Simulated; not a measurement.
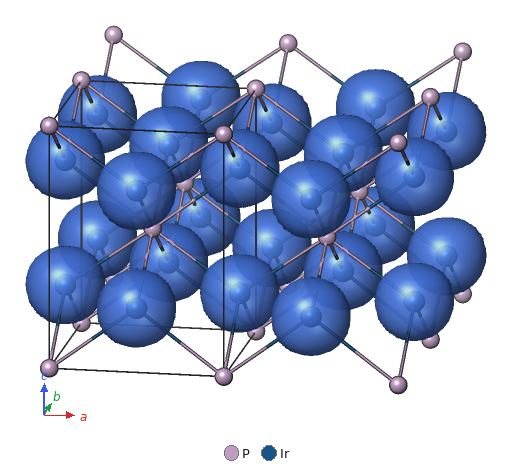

PIr₂. Isosurface of the valence pseudo-density at 1.5 e/Å³ (blue), seen slightly off an axis. Sticks mark near contacts.

Space group Imm2; started from the PIr2 prototype; changed on purpose from its base cell (atom 2 (Ir) moved 0.08 A along x); not relaxed (largest force 1.3 eV/Å); computed without spin polarisation.

Level of theory: DFT r2SCAN, scalar-relativistic, plane waves, PAW.

Core electrons are frozen (PAW), and the valence fields are smoothed inside the atomic spheres.

### Which contacts does the surface bridge?

At this value the density breaks into separate islands; it holds about 60 % of the electrons treated as valence (semicore included). It bridges none of the near contacts. It is pinched off along the sampled P–Ir (2.36 Å), P–Ir (2.40 Å) and P–Ir (2.45 Å) contacts. On the grid the lowest density along these lines, outside the cores, is 0.69 e/Å³ (P–Ir, 2.36 Å), 0.63 e/Å³ (P–Ir, 2.40 Å) and 0.58 e/Å³ (P–Ir, 2.45 Å).

### Does the calculation make it a metal, or give it a gap?

It has no gap at the Fermi level in this calculation.

Run time: the r2SCAN single point behind this (3 atoms in its input) needed 3.1 s of wall time on 4 threads of AMD EPYC 9R45 (Zen 5), with a peak memory of 0.69 GiB. The command was `dft run input.yaml --threads 4 --pin off --max-ram 7168MiB --backend cpu --events-out ev --progress --plain --runs-dir out`. The host was shared with other jobs. The program was a development build.
